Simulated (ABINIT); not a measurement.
WC: optical-spectrum calculation (part 2 of 2)

WC (2 atoms in the cell); Kohn-Sham DFT of a periodic cell, LDA, HGH LDA semicore, no spin polarisation (ABINIT 10.8.3); cutoff 1224.51 eV, 6×6×6 k-mesh, fermi-dirac of 0.05 eV. The structure derives from a Materials Project entry.

Geometry of the input (Å; fractional positions):
```
0.0000  2.1927  2.1927
2.1927  0.0000  2.1927
2.1927  2.1927  0.0000
W  0.0000  0.0000  0.0000
C  0.5000  0.5000  0.5000
```

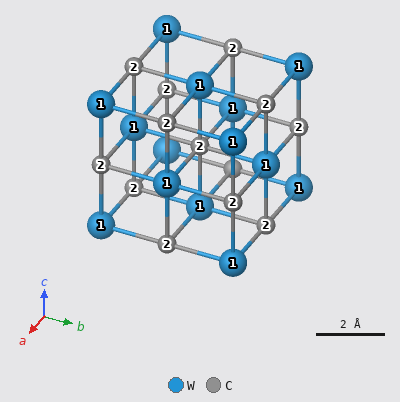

Fig. 1: The structure (ball-and-stick view of the cell 4 times as large as that of the calculation, set on its symmetry axes, seen at an oblique angle; atoms are numbered from 1 in the order of the input). An atom can appear more than once, as a periodic image.

### What the program printed, continued
```
--- !ResultsGS
iteration_state: {dtset: 1, }
comment   : Summary of ground state results
lattice_vectors:
- [  0.0000000,   4.1435722,   4.1435722, ]
- [  4.1435722,   0.0000000,   4.1435722, ]
- [  4.1435722,   4.1435722,   0.0000000, ]
lattice_lengths: [   5.85990,    5.85990,    5.85990, ]
lattice_angles: [ 60.000,  60.000,  60.000, ] # degrees, (23, 13, 12)
lattice_volume:   1.4228357E+02
convergence: {deltae: -1.435E-12, res2:  9.750E-13, residm:  1.573E-04, diffor: null, }
etotal    :  -7.47291824E+01
entropy   :   0.00000000E+00
fermie    :   4.65306804E-01
cartesian_stress_tensor: # hartree/bohr^3
- [  5.98545953E-04,   0.00000000E+00,   0.00000000E+00, ]
- [  0.00000000E+00,   5.98545953E-04,   0.00000000E+00, ]
- [  0.00000000E+00,   0.00000000E+00,   5.98545953E-04, ]
pressure_GPa:  -1.7610E+01
xred      :
- [  0.0000E+00,   0.0000E+00,   0.0000E+00,  W]
- [  5.0000E-01,   5.0000E-01,   5.0000E-01,  C]
cartesian_forces: # hartree/bohr
- [ -0.00000000E+00,  -0.00000000E+00,  -0.00000000E+00, ]
- [ -0.00000000E+00,  -0.00000000E+00,  -0.00000000E+00, ]
force_length_stats: {min:   0.00000000E+00, max:   0.00000000E+00, mean:   0.00000000E+00, }
...

 Integrated electronic density in atomic spheres:
 ------------------------------------------------
 Atom  Sphere_radius  Integrated_density
    1        2.00000         10.16836955
    2        2.00000          4.08143231
================================================================================

 ----iterations are completed or convergence reached----

 Mean square residual over all n,k,spin=   60.298E-08; max=  15.730E-05
 reduced coordinates (array xred) for    2 atoms
       0.000000000000      0.000000000000      0.000000000000
       0.500000000000      0.500000000000      0.500000000000
 rms dE/dt=  0.0000E+00; max dE/dt=  0.0000E+00; dE/dt below (all hartree)
    1       0.000000000000      0.000000000000      0.000000000000
    2       0.000000000000      0.000000000000      0.000000000000

 cartesian coordinates (angstrom) at end:
    1      0.00000000000000     0.00000000000000     0.00000000000000
    2      2.19268400004278     2.19268400004278     2.19268400004278

 cartesian forces (hartree/bohr) at end:
    1     -0.00000000000000    -0.00000000000000    -0.00000000000000
    2     -0.00000000000000    -0.00000000000000    -0.00000000000000
 frms,max,avg= 0.0000000E+00 0.0000000E+00   0.000E+00  0.000E+00  0.000E+00 h/b

 cartesian forces (eV/Angstrom) at end:
    1     -0.00000000000000    -0.00000000000000    -0.00000000000000
    2     -0.00000000000000    -0.00000000000000    -0.00000000000000
 frms,max,avg= 0.0000000E+00 0.0000000E+00   0.000E+00  0.000E+00  0.000E+00 e/A
 length scales=  5.859896059417  5.859896059417  5.859896059417 bohr
              =  3.100923450800  3.100923450800  3.100923450800 angstroms
 Fermi (or HOMO) energy (hartree) =   0.46531   Average Vxc (hartree)=  -0.50675
 Eigenvalues (hartree) for nkpt=  28  k points:
 kpt#   1, nband= 13, wtk=  0.02778, kpt= -0.0833 -0.1667  0.0000 (reduced coord)
  -2.29155   -0.98407   -0.98092   -0.98060   -0.08041    0.29415    0.32451    0.33933
   0.37432    0.42866    0.47208    0.51461    0.58092
      occupation numbers for kpt#   1
   2.00000    2.00000    2.00000    2.00000    2.00000    2.00000    2.00000    2.00000
   2.00000    2.00000    0.04896    0.00000    0.00000
 prteigrs : prtvol=0 or 1, do not print more k-points.

--- !EnergyTerms
iteration_state     : {dtset: 1, }
comment             : Components of total free energy in Hartree
kinetic             :  2.53925689392154E+01
hartree             :  9.03840583013115E+00
xc                  : -9.41402256195767E+00
Ewald energy        : -6.60083123481053E+01
psp_core            :  5.57809694806334E+00
local_psp           : -3.02244371217857E+01
non_local_psp       : -9.09122763320222E+00
internal            : -7.47289279476411E+01
'-kT*entropy'       : -2.54420592188614E-04
total_energy        : -7.47291823682333E+01
total_energy_eV     : -2.03348464526835E+03
band_energy         : -8.18158686965897E+00
...

 Cartesian components of stress tensor (hartree/bohr^3)
  sigma(1 1)=  5.98545953E-04  sigma(3 2)=  0.00000000E+00
  sigma(2 2)=  5.98545953E-04  sigma(3 1)=  0.00000000E+00
  sigma(3 3)=  5.98545953E-04  sigma(2 1)=  0.00000000E+00

-Cartesian components of stress tensor (GPa)         [Pressure= -1.7610E+01 GPa]
- sigma(1 1)=  1.76098299E+01  sigma(3 2)=  0.00000000E+00
- sigma(2 2)=  1.76098299E+01  sigma(3 1)=  0.00000000E+00
- sigma(3 3)=  1.76098299E+01  sigma(2 1)=  0.00000000E+00

================================================================================
== DATASET  2 ==================================================================

--- !DatasetInfo
iteration_state: {dtset: 2, }
dimensions: {natom: 2, nkpt: 28, mband: 19, nsppol: 1, nspinor: 1, nspden: 1, mpw: 2063, }
cutoff_energies: {ecut:  45.0, pawecutdg:  -1.0, }
electrons: {nelect:   1.80000000E+01, charge:   0.00000000E+00, occopt:   3.00000000E+00, tsmear:   1.83746611E-03, }
meta: {optdriver: 0, ionmov: 0, optcell: 0, iscf: -3, paral_kgb: 0, }
...

 mkfilename : getden/=0, take file _DEN from output of DATASET   1.

 Exchange-correlation functional for the present dataset will be:
  LDA: Perdew-Wang 92 LSD fit to Ceperley-Alder data - ixc=7
  J.P.Perdew and Y.Wang, PRB 45, 13244 (1992)

 Real(R)+Recip(G) space primitive vectors, cartesian coordinates (Bohr,Bohr^-1):
 R(1)=  0.0000000  4.1435722  4.1435722  G(1)= -0.1206688  0.1206688  0.1206688
 R(2)=  4.1435722  0.0000000  4.1435722  G(2)=  0.1206688 -0.1206688  0.1206688
 R(3)=  4.1435722  4.1435722  0.0000000  G(3)=  0.1206688  0.1206688 -0.1206688
 Unit cell volume ucvol=  1.4228357E+02 bohr^3
 Angles (23,13,12)=  6.00000000E+01  6.00000000E+01  6.00000000E+01 degrees

 getcut: wavevector=  0.0000  0.0000  0.0000  ngfft=  36  36  36
         ecut(hartree)=     45.000   => boxcut(ratio)=   2.03442
--------------------------------------------------------------------------------

================================================================================

--- !BeginCycle
iteration_state: {dtset: 2, }
solver: {iscf: -3, nstep: 120, nline: 4, wfoptalg: 0, }
tolerances: {tolwfr: 1.00E-12, }
...

     iter   Etot(hartree)      deltaE(h)  residm     vres2
 Non-SCF case, kpt    1 ( -0.08333 -0.16667  0.00000), residuals and eigenvalues=
  3.81E-13  2.15E-13  1.33E-13  2.90E-13  1.88E-13  3.88E-13  8.71E-13  2.78E-13
  3.76E-13  4.82E-13  1.34E-13  6.03E-13  3.54E-13  8.12E-13  4.79E-14  1.63E-13
  1.21E-11  1.11E-10  1.19E-08
 -2.2915E+00 -9.8407E-01 -9.8092E-01 -9.8060E-01 -8.0405E-02  2.9415E-01
  3.2451E-01  3.3933E-01  3.7432E-01  4.2866E-01  4.7208E-01  5.1461E-01
  5.8092E-01  7.6005E-01  8.9122E-01  1.1582E+00  1.1878E+00  1.2652E+00
  1.3383E+00
 prteigrs : prtvol=0 or 1, do not print more k-points.

--- !ResultsGS
iteration_state: {dtset: 2, }
comment   : Summary of ground state results
lattice_vectors:
- [  0.0000000,   4.1435722,   4.1435722, ]
- [  4.1435722,   0.0000000,   4.1435722, ]
- [  4.1435722,   4.1435722,   0.0000000, ]
lattice_lengths: [   5.85990,    5.85990,    5.85990, ]
lattice_angles: [ 60.000,  60.000,  60.000, ] # degrees, (23, 13, 12)
lattice_volume:   1.4228357E+02
convergence: {deltae:  0.000E+00, res2:  0.000E+00, residm:  9.952E-13, diffor:  0.000E+00, }
etotal    :  -7.47291824E+01
entropy   :   0.00000000E+00
fermie    :   4.65306800E-01
cartesian_stress_tensor: null
pressure_GPa: null
xred      :
- [  0.0000E+00,   0.0000E+00,   0.0000E+00,  W]
- [  5.0000E-01,   5.0000E-01,   5.0000E-01,  C]
cartesian_forces: null
force_length_stats: {min: null, max: null, mean: null, }
...

 Integrated electronic density in atomic spheres:
 ------------------------------------------------
 Atom  Sphere_radius  Integrated_density
    1        2.00000         10.16836961
    2        2.00000          4.08143220
================================================================================

 ----iterations are completed or convergence reached----

 Mean square residual over all n,k,spin=   37.033E-14; max=  99.523E-14
 reduced coordinates (array xred) for    2 atoms
       0.000000000000      0.000000000000      0.000000000000
       0.500000000000      0.500000000000      0.500000000000

 cartesian coordinates (angstrom) at end:
    1      0.00000000000000     0.00000000000000     0.00000000000000
    2      2.19268400004278     2.19268400004278     2.19268400004278
 length scales=  5.859896059417  5.859896059417  5.859896059417 bohr
              =  3.100923450800  3.100923450800  3.100923450800 angstroms
 Eigenvalues (hartree) for nkpt=  28  k points:
 kpt#   1, nband= 19, wtk=  0.02778, kpt= -0.0833 -0.1667  0.0000 (reduced coord)
  -2.29155   -0.98407   -0.98092   -0.98060   -0.08041    0.29415    0.32451    0.33933
   0.37432    0.42866    0.47208    0.51461    0.58092    0.76005    0.89122    1.15823
   1.18775    1.26519    1.33830
      occupation numbers for kpt#   1
   2.00000    2.00000    2.00000    2.00000    2.00000    2.00000    2.00000    2.00000
   2.00000    2.00000    0.04896    0.00000    0.00000    0.00000    0.00000    0.00000
   0.00000    0.00000    0.00000
 prteigrs : prtvol=0 or 1, do not print more k-points.

--- !EnergyTerms
iteration_state     : {dtset: 2, }
comment             : Components of total free energy in Hartree
kinetic             :  2.53925688228122E+01
hartree             :  9.03840583013115E+00
xc                  : -9.41402256195767E+00
Ewald energy        : -6.60083123481053E+01
psp_core            :  5.57809694806334E+00
local_psp           : -3.02244371217857E+01
non_local_psp       : -9.09122769681739E+00
internal            : -7.47289281276595E+01
'-kT*entropy'       : -2.54420577867938E-04
total_energy        : -7.47291825482373E+01
...

--- !EnergyTermsDC
iteration_state     : {dtset: 2, }
comment             : '"Double-counting" decomposition of free energy'
band_energy         : -8.18158694058052E+00
Ewald energy        : -6.60083123481053E+01
psp_core            :  5.57809694806334E+00
xc_dc               : -6.11712560703088E+00
internal            : -7.47289279476534E+01
'-kT*entropy'       : -2.54420577867938E-04
total_energy_dc     : -7.47291823682313E+01
...

================================================================================
== DATASET  3 ==================================================================

--- !DatasetInfo
iteration_state: {dtset: 3, }
dimensions: {natom: 2, nkpt: 28, mband: 15, nsppol: 1, nspinor: 1, nspden: 1, mpw: 2063, }
cutoff_energies: {ecut:  45.0, pawecutdg:  -1.0, }
electrons: {nelect:   1.80000000E+01, charge:   0.00000000E+00, occopt:   3.00000000E+00, tsmear:   1.83746611E-03, }
meta: {optdriver: 8, wfk_task: 7, }
...

 mkfilename : getwfk/=0, take file _WFK from output of DATASET   2.

 Exchange-correlation functional for the present dataset will be:
  LDA: Perdew-Wang 92 LSD fit to Ceperley-Alder data - ixc=7
  J.P.Perdew and Y.Wang, PRB 45, 13244 (1992)

--------------------------------------------------------------------------------

 Computation of velocity matrix elements (DDK)

 Parameters extracted from the Abinit header:
    ecut:     45.0
    nkpt:    864
    mband:   19
    nsppol:  1
    nspinor: 1
    useylm:  0
    inclvkb: 2
    bmin: 1, bmax: 19
    Computing diagonal and off-diagonal matrix elements
    Between band index bmin: 1, bmax: 19

== END DATASET(S) ==============================================================
================================================================================

 -outvars: echo values of variables after computation  --------
            acell      5.8598960594E+00  5.8598960594E+00  5.8598960594E+00 Bohr
           etotal1    -7.4729182368E+01
           etotal2    -7.4729182368E+01
           etotal3     0.0000000000E+00
            fcart1    -0.0000000000E+00 -0.0000000000E+00 -0.0000000000E+00
                      -0.0000000000E+00 -0.0000000000E+00 -0.0000000000E+00
            fcart3     0.0000000000E+00  0.0000000000E+00  0.0000000000E+00
                       0.0000000000E+00  0.0000000000E+00  0.0000000000E+00
            rprim      0.0000000000E+00  7.0710678120E-01  7.0710678120E-01
                       7.0710678120E-01  0.0000000000E+00  7.0710678120E-01
                       7.0710678120E-01  7.0710678120E-01  0.0000000000E+00
           strten1     5.9854595346E-04  5.9854595346E-04  5.9854595346E-04
                       0.0000000000E+00  0.0000000000E+00  0.0000000000E+00
           strten3     0.0000000000E+00  0.0000000000E+00  0.0000000000E+00
                       0.0000000000E+00  0.0000000000E+00  0.0000000000E+00
           xangst      0.0000000000E+00  0.0000000000E+00  0.0000000000E+00
                       2.1926840000E+00  2.1926840000E+00  2.1926840000E+00
             xred      0.0000000000E+00  0.0000000000E+00  0.0000000000E+00
                       5.0000000000E-01  5.0000000000E-01  5.0000000000E-01
 Calculation completed.
```

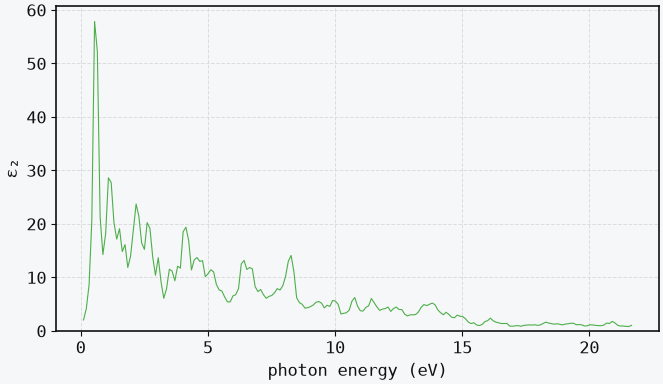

Fig. 2: Imaginary part of the dielectric function (first component that the program prints). The highest peak, 57.9, lies at 0.54 eV.

### Summary

```json
{"quantity": "outcome", "value": "converged"}
{"quantity": "space group (tolerance 0.01 Å)", "value": "Fm-3m (225)"}
{"quantity": "electrons treated", "value": "18"}
{"quantity": "free energy", "value": "−2033.4846 eV"}
{"quantity": "Fermi energy", "value": "12.662 eV"}
{"quantity": "pressure", "value": "−17.61 GPa"}
{"quantity": "largest force (length of the vector)", "value": "under 0.001 eV/Å"}
{"quantity": "hardware", "value": "1 thread of Intel Xeon (Granite Rapids), 32 GiB of memory available, shared host"}
```

### Remarks

Points of doubt noted for this run: cutoff too low for stress; no intraband term. Spin–orbit coupling is left out, which matters for W. The cell is under a tension of 17.6 GPa at this level, so it is not at its volume of zero pressure.
